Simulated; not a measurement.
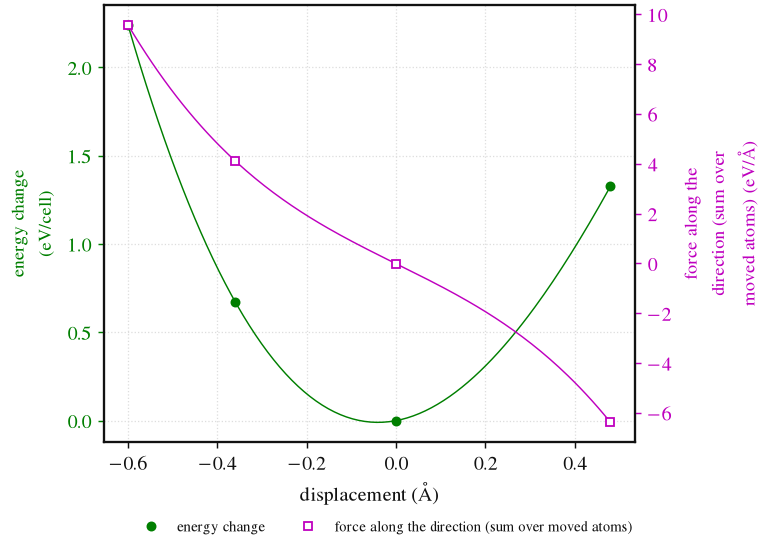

The figure shows the energy change and force along the direction (sum over moved atoms) against displacement for SiNi, space group Pnma (No. 62).

The given structure:
```xyz
8
Lattice="5.1541 0.0000 0.0000 0.0000 3.3755 0.0000 0.0000 0.0000 5.6197" Properties=species:S:1:pos:R:3 pbc="T T T"
Si    1.6557    2.5316    0.4725
Si    0.9213    0.8439    3.2824
Si    4.2328    2.5316    2.3374
Si    3.4984    0.8439    5.1472
Ni    0.0424    0.8439    1.0592
Ni    2.5347    2.5316    3.8691
Ni    2.6194    0.8439    1.7506
Ni    5.1117    2.5316    4.5605
```

Computed with an electronic-structure code: one atom of a crystal moved along a line, all else fixed, by plane-wave density functional theory with PAW datasets, free energies less that of the undisturbed cell; scalar-relativistic. Level: PBE, no spin polarisation.

```tsv
setting	value
wave cutoff	420 eV
k mesh	8×12×8
occupations	Gaussian
smearing width	0.15 eV
k shift	(0, 0, 0) (mesh steps)
start	relaxed
moved atom	1
direction	(0.7071, 0.7071, 0) (Cartesian unit vector)
```

Is the given structure stable along this path?

Yes: the energy rises on both sides of the starting structure, which is therefore a minimum along this path.

Read off the course of the force along the direction (sum over moved atoms).

It falls from 9.6 eV/Å at displacement −0.60 Å to −6.4 eV/Å at 0.48 Å, and changes sign near 0.00 Å.

Limits of the calculation: no spin polarisation, a magnetic state may lie lower.

Time and hardware: 4 of the runs behind this (PBE single point; inputs of 8 atoms) took 81 to 83 s of wall time each, on 2 threads of Arm Neoverse V2 or Intel Xeon at 2.5 GHz (Skylake/Cascade Lake). Launch command: `dft run input.yaml --threads 2 --pin off --max-ram 5120MiB --backend cpu --events-out ev --progress --plain --runs-dir out`. The hosts were shared, so the times are rough. The program was a development build.
